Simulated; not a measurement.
**Zn: geometry relaxation**

- system: Zn (I4/mmm, 4 atoms in the cell)
- method: DFT PBEsol, scalar-relativistic, plane waves, PAW, no spin polarisation

The structure derives from a Materials Project entry. It belongs to a series of runs on one base structure; here: 4 of 4 Cu sites taken by Zn, cell and atoms relaxed. Figures and captions count atoms from 1; the log counts them from 0 in places.

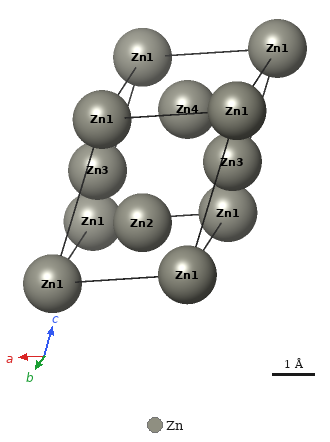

Figure 1. The starting structure (spheres-only view of the cell of the calculation, seen at an oblique angle; atoms are numbered from 1 in the order of the input). An atom can appear more than once, as a periodic image.

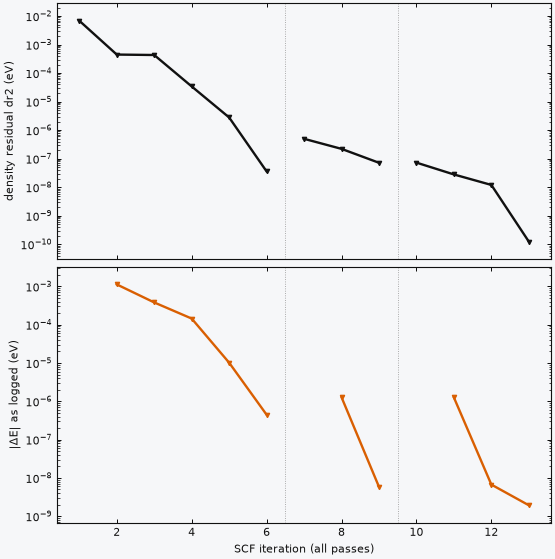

Figure 2. Convergence of the self-consistent field: density residual dr2 and size of the energy change against the SCF iteration. The dotted lines part the SCF passes of the relaxation: geometry steps, rejected trials and re-solves on a re-selected basis. The passes take 6, 3 and 4 iterations.

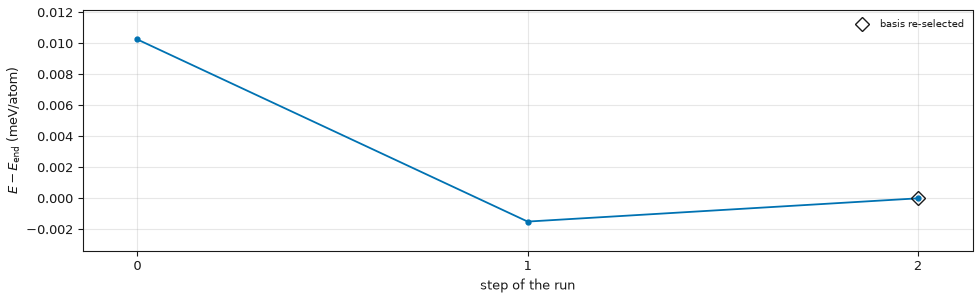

Figure 3. Progress of the relaxation, step by step (the first geometry is step 0 here and step 1 in the log). After 1 geometry step the energy has fallen by next to nothing (0.0 meV per atom). All forces vanish by symmetry, so only the cell relaxes. The pressure goes from 0.03 to 0.01 GPa. No atom moves by more than 0.005 Å relative to the cell. A last SCF at the same geometry on a re-selected plane-wave basis shifts the energy by +0.0 meV per atom.

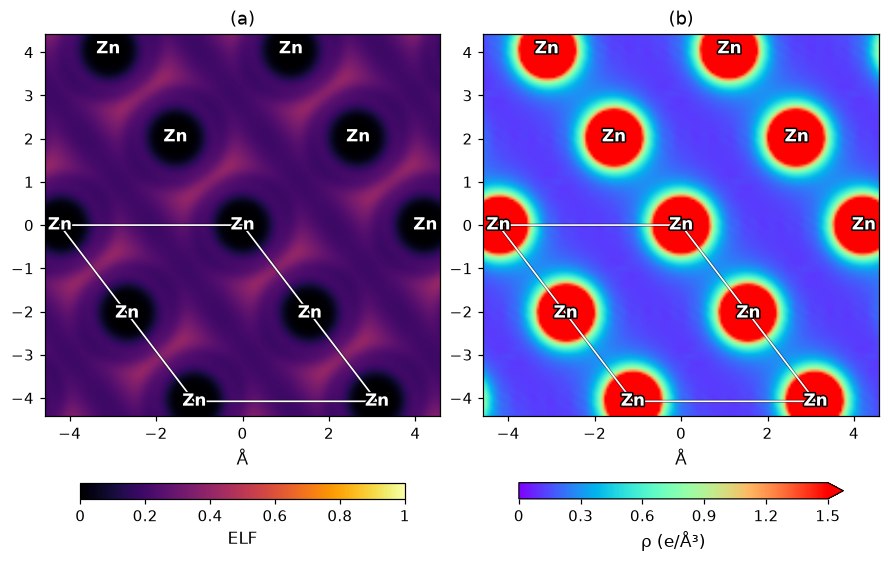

Figure 4. (a) ELF; (b) valence charge density (pseudo) on the (011̄) plane of the calculation cell. The section cuts through Zn sites. Zn–Zn (2.56 Å): ρ is about 0.29 e/Å³ halfway; the ELF is about 0.35 at the midpoint, as expected for metallic bonding. Away from the nuclei the density in this plane falls to 0.11 e/Å³ at its lowest. The plotted fields are those of the smooth pseudo-waves, so they aren't physical inside the PAW spheres.

These pictures come from the run below.

**Input**
```yaml
crystal:
  lattice:
    - [0.0, 3.3626172333, -2.5624632663]
    - [-3.3626172333, 0.0, 2.5624632663]
    - [3.3626172333, 0.0, 2.5624632663]
  atoms:
    - { symbol: Zn, position: [0.0, 0.0, 0.0] }
    - { symbol: Zn, position: [0.5, 0.75, 0.25] }
    - { symbol: Zn, position: [0.0, 0.5, 0.5] }
    - { symbol: Zn, position: [0.5, 0.25, 0.75] }
basis:
  ecutwfc: 420
kpoints:
  mp_grid: { grid: [14, 14, 14] }
hamiltonian:
  xc: pbesol
scf:
  occupations: { method: gaussian, width: 0.1 }
output:
  forces: true
  stress: true
  eigenvalues: true
  write_density: true
  write_potential: true
  elf: true
  volumetric_format: npy
relax:
  adjacent_minimum: "off"
  f_tol: 0.015
  max_steps: 60
  cell: { stress_tol: 0.15 }
```

Run as:
```bash
dft run input.yaml --threads 1 --pin off --max-ram 2560MiB --backend cpu --events-out ev --progress --plain --runs-dir out
```

**What the program printed**
```
Engine: dft, x86_64-unknown-linux-gnu
Pseudopotentials: kind: paw
Pseudopotential: Zn, paw, valence charge 12, recommended cutoff 420 eV (normal), Zn.paw
Functional definition: PBEsol
  exchange = pbesol_x
  correlation = pbesol_c
Crystal: 4 atoms, lattice volume = 57.949 Å³
Basis set: ecut = 420 eV, 1121 PW (Γ), exchange–correlation on 60×60×60 points (8 copies of the dense FFT grid, shifted against one another)
Bands: 29, of which v1, the nominal top of the filled ones, is band 24 counted from 1 (23 counted from 0)
Symmetry: 64 space group operations
Space group: I4/mmm (ITA 139), of the structure as read, at distance tolerance 3.9e-5 Å
k-points: 244 of 2744
Non-local potential: Zn, projectors of the file, l = 0: 2, l = 1: 2, l = 2: 3, l = 3: 1
PAW form: soft (Blöchl's): semilocal exchange-correlation on the pseudo side does not see the compensation charge
PAW frozen core: Zn, regenerated for the run's functional, and the local potential with it (the file was generated under x = pbe(κ = 0.804, μ = 0.2195149727645171), c = pbe(β = 0.06672455060314922))
PAW one-centre angular grid: Zn, 590 points (default); XC on 64 Gauss nodes
Initial density: superposition of atomic densities (neutral atoms: chi_scale 0, normalization atom), corrected by the library's trained network
Initial wavefunctions: pseudopotential atomic-orbital guess
Functional: x = pbesol(κ = 0.804, μ = 0.12345679012345678), c = pbesol(β = 0.046)
SCF iter   1: F=—  HF=-13123.516431 eV  |F-HF|=—  |Δ(HF+E_count)|=         —  Δρ=4.53e-3  dr2=6.88e-3  ethr=1.77e-3  ⟨swp⟩=5.5  Hψ=28284  notcnv=0
preconditioner: auto → Kerker (q_TF=auto, 2.644 Å⁻¹)  [metal: Δε(μ)=0.027 eV  Ē_g=10.974 eV  σ=0.100 eV  W_gap=0.15  n_scr=18 (ndim 8)  ℏωp=33.8 eV  f_vac=0.000  D(μ)=1.20/eV (n_scr^D=12)]
SCF iter   2: F=—  HF=-13123.515299 eV  |F-HF|=—  |Δ(HF+E_count)|=   1.13e-3  Δρ=9.66e-4  dr2=4.48e-4  ethr=1.43e-5  ⟨swp⟩=2.0  Hψ=14651  notcnv=0  defer=2
SCF iter   3: F=—  HF=-13123.514917 eV  |F-HF|=—  |Δ(HF+E_count)|=   3.82e-4  Δρ=8.88e-4  dr2=4.32e-4  ethr=9.34e-7  ⟨swp⟩=2.0  Hψ=12602  notcnv=0  defer=2
SCF iter   4: F=—  HF=-13123.514773 eV  |F-HF|=—  |Δ(HF+E_count)|=   1.45e-4  Δρ=2.32e-4  dr2=3.42e-5  ethr=9.00e-7  ⟨swp⟩=2.6  Hψ=12906  notcnv=0  defer=2
SCF iter   5: F=—  HF=-13123.514762 eV  |F-HF|=—  |Δ(HF+E_count)|=   1.02e-5  Δρ=8.08e-5  dr2=2.79e-6  ethr=7.12e-8  ⟨swp⟩=2.2  Hψ=12557  notcnv=0  defer=2
SCF iter   6: F=-13123.514762 eV  HF=-13123.514762 eV  |F-HF|=7.11e-9  |Δ(HF+E_count)|=   4.47e-7  Δρ=8.13e-6  dr2=3.58e-8  ethr=2.08e-10  ⟨swp⟩=9.1  Hψ=57571  notcnv=0
SCF 1 converged in 6 iterations: F = -13123.514762 eV  dr2 = 3.58e-8
  greatest PAW one-centre occupation: 0.983 electrons in one spin orbital (limit 2), on the Zn atom at site 3 (counted from 0), in its partial waves of l = 2
relax step   1: F+E_penalty+E_count = -13123.51476201 eV  Δ(F+E_penalty+E_count) = +0.000e0 eV  max|allowed force component| = 1.018e-29 eV/Å  Δτ_max = 0.0000 Å  P = +0.032 GPa  Ω = 57.949 Å³  (6 SCF iters, dr2 threshold 1.00e-7 eV, accepted)
Crystal: 4 atoms, lattice volume = 57.945 Å³
Initial density: handed on by an earlier stage of this run
Initial wavefunctions: those handed on with the density
iter 1 solved again at ethr=1.08e-9 eV; its pass at ethr=3.10e-3 eV (dr2=5.19e-7 eV) is discarded
SCF iter   1: F=—  HF=-13123.514808 eV  |F-HF|=—  |Δ(HF+E_count)|=         —  Δρ=3.66e-5  dr2=4.98e-7  ethr=1.08e-9  ⟨swp⟩=3.0  Hψ=38484  notcnv=0
preconditioner: auto → Kerker (q_TF=auto, 2.644 Å⁻¹)  [metal: Δε(μ)=0.024 eV  Ē_g=11.023 eV  σ=0.100 eV  W_gap=0.13  n_scr=18 (ndim 8)  ℏωp=33.8 eV  f_vac=0.000  D(μ)=1.21/eV (n_scr^D=12)]
SCF iter   2: F=—  HF=-13123.514809 eV  |F-HF|=—  |Δ(HF+E_count)|=   1.28e-6  Δρ=2.08e-5  dr2=2.21e-7  ethr=1.04e-9  ⟨swp⟩=2.1  Hψ=11973  notcnv=0
SCF iter   3: F=-13123.514809 eV  HF=-13123.514809 eV  |F-HF|=1.01e-7  |Δ(HF+E_count)|=   5.85e-9  Δρ=1.54e-5  dr2=7.19e-8  ethr=1.98e-10  ⟨swp⟩=6.4  Hψ=50128  notcnv=0
SCF 2 converged in 3 iterations: F = -13123.514809 eV  dr2 = 7.19e-8
relax step   2: F+E_penalty+E_count = -13123.51480888 eV  Δ(F+E_penalty+E_count) = -4.687e-5 eV  max|allowed force component| = 4.457e-29 eV/Å  Δτ_max = 0.0000 Å  P = +0.015 GPa  Ω = 57.945 Å³  energy of the carried Pulay correction = +3.325e-6 eV  (3 SCF iters, dr2 threshold 9.53e-8 eV, accepted)
Initial wavefunctions: pseudopotential atomic-orbital guess (no wavefunctions were taken with the density)
iter 1 solved again at ethr=4.79e-9 eV; its pass at ethr=3.10e-3 eV (dr2=2.30e-6 eV) is discarded
SCF iter   1: F=—  HF=-13123.514802 eV  |F-HF|=—  |Δ(HF+E_count)|=         —  Δρ=1.55e-5  dr2=7.28e-8  ethr=4.79e-9  ⟨swp⟩=3.9  Hψ=52200  notcnv=0
preconditioner: auto → Kerker (q_TF=auto, 2.644 Å⁻¹)  [metal: Δε(μ)=0.023 eV  Ē_g=11.023 eV  σ=0.100 eV  W_gap=0.13  n_scr=18 (ndim 8)  ℏωp=33.8 eV  f_vac=0.000  D(μ)=1.21/eV (n_scr^D=12)]
SCF iter   2: F=—  HF=-13123.514803 eV  |F-HF|=—  |Δ(HF+E_count)|=   1.26e-6  Δρ=7.01e-6  dr2=2.80e-8  ethr=1.52e-10  ⟨swp⟩=2.0  Hψ=12771  notcnv=0
SCF iter   3: F=—  HF=-13123.514803 eV  |F-HF|=—  |Δ(HF+E_count)|=   6.69e-9  Δρ=4.55e-6  dr2=1.20e-8  ethr=5.84e-11  ⟨swp⟩=2.0  Hψ=11932  notcnv=0
SCF iter   4: F=-13123.514803 eV  HF=-13123.514803 eV  |F-HF|=4.00e-11  |Δ(HF+E_count)|=   1.93e-9  Δρ=5.14e-7  dr2=1.24e-10  ethr=1.00e-12  ⟨swp⟩=6.0  Hψ=43013  notcnv=0
SCF 3 converged in 4 iterations: F = -13123.514803 eV  dr2 = 1.24e-10
relax step   3: F+E_penalty+E_count = -13123.51480321 eV  Δ(F+E_penalty+E_count) = +5.669e-6 eV  max|allowed force component| = 5.798e-29 eV/Å  Δτ_max = 0.0000 Å  P = +0.014 GPa  Ω = 57.945 Å³  stress off target by 1.31e-1 GPa  SCF on the basis re-selected at this cell (its energy is not comparable with the rows above)  (4 SCF iters)
basis re-selected at this cell: Δ(F+E_penalty+E_count) = +5.669e-6 eV, ΔP = -0.001 GPa vs the last step (what re-selecting the basis moved, of the pressure what is left beyond the Pulay correction that the steps carried, after the strain that the cell walked since its last selection, with what the two solves' SCF thresholds leave and, on support functions, any second-order correction that the steps lacked; it is no measure of the basis error at this ecutwfc). This SCF's stress stands 1.31e-1 GPa from its target on what of the cell is left free (relax.cell.stress_tol is 1.50e-1 GPa) and its largest allowed force component is 5.80e-29 eV/Å (relax.f_tol is 1.50e-2 eV/Å): within both
SCF converged after 4 iterations
Free energy (F): -13123.514803 eV
Harris-Foulkes:  -13123.514803 eV  (|F-HF|=4.00e-11)
Internal energy: -13123.508754 eV  (E = F + TS)
E sigma→0 (E₀):  -13123.511779 eV
Entropy (-TS):   -0.006049 eV (-1.512 meV/atom)
Fermi energy:    11.511805 eV
--- Per-component energies (eV) ---
  E_band       = 216.934447
  E_kinetic    = 526.857001
  E_local      = -6035.338849  (includes V_loc(G=0)·N_el)
  E_nonlocal   = 2445.189009
  E_hartree    = 2527.496855
  E_xc         = -546.875111
  E_vxc        = -215.240925  (∫ρ·V_xc dr)
  E_paw        = -7148.732832  (= ΣΔE_a)
  E_vpaw       = -1559.524099  (= ΣTr[D̂ρ^β])
  E_aug_tail   = -0.001312  (compensation charges beyond the density's cutoff)
  E_ewald      = -4895.292934
  E_core_change = 3.189420  (= ΣΔE_core)
  E_smearing   = -0.006049  (= −TS)
  E_closure    = 0.000000  (closes the sum)
  Σ components = -13123.514803   (vs F -13123.514803, Δ=0.00e0)
--- Forces (eV/Å), atoms counted from 1 ---
  atom   1  Zn     0.00000000     0.00000000     0.00000000
  atom   2  Zn    -0.00000000    -0.00000000    -0.00000000
  atom   3  Zn     0.00000000     0.00000000     0.00000000
  atom   4  Zn    -0.00000000     0.00000000     0.00000000
  max |Σ_I F_I| component: 1.21e-28 eV/Å
--- Stress (GPa, compression-positive) ---
       -0.044144       0.000000      -0.000000
        0.000000      -0.044144       0.000000
        0.000000       0.000000       0.130993
  P = ⅓ Tr σ = 0.0142 GPa (0.142 kbar)
--- Band table (eV; the first three rows and the last of 244) ---
  k-point 0: bands = ["0.8066", "2.9999", "3.1368", "3.4672", "3.5056", "3.5056", "3.5056", "3.5056", "3.8089", "3.8089", "3.8122", "4.1067", "4.1067", "4.2795", "4.2795", "4.4688", "4.5840", "4.5840", "4.6164", "4.6164", "4.6856", "13.0979", "13.0979", "13.3966", "13.3966", "14.6036", "14.6036", "14.9622", "14.9622"]
  k-point 1: bands = ["0.8723", "3.0166", "3.1516", "3.4754", "3.4797", "3.4898", "3.5087", "3.5168", "3.8186", "3.8274", "3.8321", "4.0997", "4.1086", "4.2777", "4.2787", "4.4631", "4.5749", "4.5756", "4.5923", "4.6048", "4.6718", "12.3202", "12.7295", "13.1958", "13.2903", "14.1655", "14.5528", "14.5693", "15.1095"]
  k-point 2: bands = ["1.0678", "3.0661", "3.1948", "3.4301", "3.4542", "3.4974", "3.5260", "3.5409", "3.8357", "3.8564", "3.8858", "4.0784", "4.1201", "4.2702", "4.2782", "4.4474", "4.5031", "4.5475", "4.5521", "4.5709", "4.6517", "10.8766", "12.2152", "12.7694", "13.0242", "13.4845", "14.6173", "14.8997", "15.9407"]
  k-point 243: bands = ["2.8788", "2.8788", "3.7496", "3.7496", "3.7496", "3.7496", "3.8233", "3.8233", "3.9302", "3.9302", "3.9501", "3.9501", "3.9752", "3.9752", "4.1400", "4.1400", "4.2170", "4.2170", "4.6720", "4.6720", "7.5763", "7.5763", "7.8739", "7.8739", "9.0862", "9.0862", "20.3604", "20.3604", "20.3604"]
--- Relaxed structure (2 steps of the walk, 2 accepted, 1 SCFs on fresh bases) ---
  F+E_penalty+E_count = -13123.51480321 eV   max|allowed force component| = 5.798e-29 eV/Å   (the final SCF, on the basis selected at the relaxed cell)
  cell:  # Å, volume = 57.9451 Å³
    - [-2.6046976820945332e-36, 3.3615743347875693, -2.5639032376235873]
    - [-3.3615743347875693, 3.601037132611122e-36, 2.5639032376235873]
    - [3.3615743347875693, -1.6083582315779447e-36, 2.5639032376235873]
  atoms:
    - { symbol: Zn, position: [6.991544200638518e-39, 3.495772100319259e-39, 3.495772100319259e-39] }
    - { symbol: Zn, position: [0.5000000000000001, 0.7500000000000002, 0.25000000000000006] }
    - { symbol: Zn, position: [-6.991544200638613e-39, 0.5000000000000001, 0.5000000000000001] }
    - { symbol: Zn, position: [0.5000000000000001, 0.25000000000000006, 0.7500000000000002] }
```

**Trajectory as extended XYZ (Å, eV, eV/Å), 3 frames, from step=1 to step=3**
```
4
Lattice="0.0000 3.3626 -2.5625 -3.3626 0.0000 2.5625 3.3626 0.0000 2.5625" Properties=species:S:1:pos:R:3:forces:R:3 step=1 energy=-13123.51476 pressure_GPa=0.03
Zn    0.0000    0.0000    0.0000    0.0000   0.0000   0.0000
Zn   -1.6813    1.6813    1.2812    0.0000   0.0000   0.0000
Zn    0.0000    0.0000    2.5625    0.0000   0.0000   0.0000
Zn    1.6813    1.6813    1.2812    0.0000   0.0000   0.0000
4
Lattice="0.0000 3.3616 -2.5639 -3.3616 0.0000 2.5639 3.3616 0.0000 2.5639" Properties=species:S:1:pos:R:3:forces:R:3 step=2 energy=-13123.51481 pressure_GPa=0.01
Zn    0.0000    0.0000    0.0000    0.0000   0.0000   0.0000
Zn   -1.6808    1.6808    1.2820    0.0000   0.0000   0.0000
Zn    0.0000    0.0000    2.5639    0.0000   0.0000   0.0000
Zn    1.6808    1.6808    1.2820    0.0000   0.0000   0.0000
4
Lattice="0.0000 3.3616 -2.5639 -3.3616 0.0000 2.5639 3.3616 0.0000 2.5639" Properties=species:S:1:pos:R:3:forces:R:3 step=3 energy=-13123.51480 pressure_GPa=0.01
Zn    0.0000    0.0000    0.0000    0.0000   0.0000   0.0000
Zn   -1.6808    1.6808    1.2820    0.0000   0.0000   0.0000
Zn    0.0000    0.0000    2.5639    0.0000   0.0000   0.0000
Zn    1.6808    1.6808    1.2820    0.0000   0.0000   0.0000
```

**Results in brief**

```csv
quantity,value
outcome,converged
space group (tolerance 0.01 Å),I4/mmm (139)
electrons treated,48
free energy,−13123.5148 eV
Fermi energy,11.512 eV
gap on the k-point mesh,none (metallic)
pressure,0.01 GPa
final volume,57.95 Å³
largest force (length of the vector) at the end,under 0.001 eV/Å
final cell,"a = 4.228 Å, b = 4.228 Å, c = 4.228 Å, α = 105.33°, β = 111.58°, γ = 111.58°"
hardware,"1 thread of Intel Xeon (Granite Rapids), 192 GiB of memory available, shared host"
wall time,32 s
peak memory,0.63 GiB
```
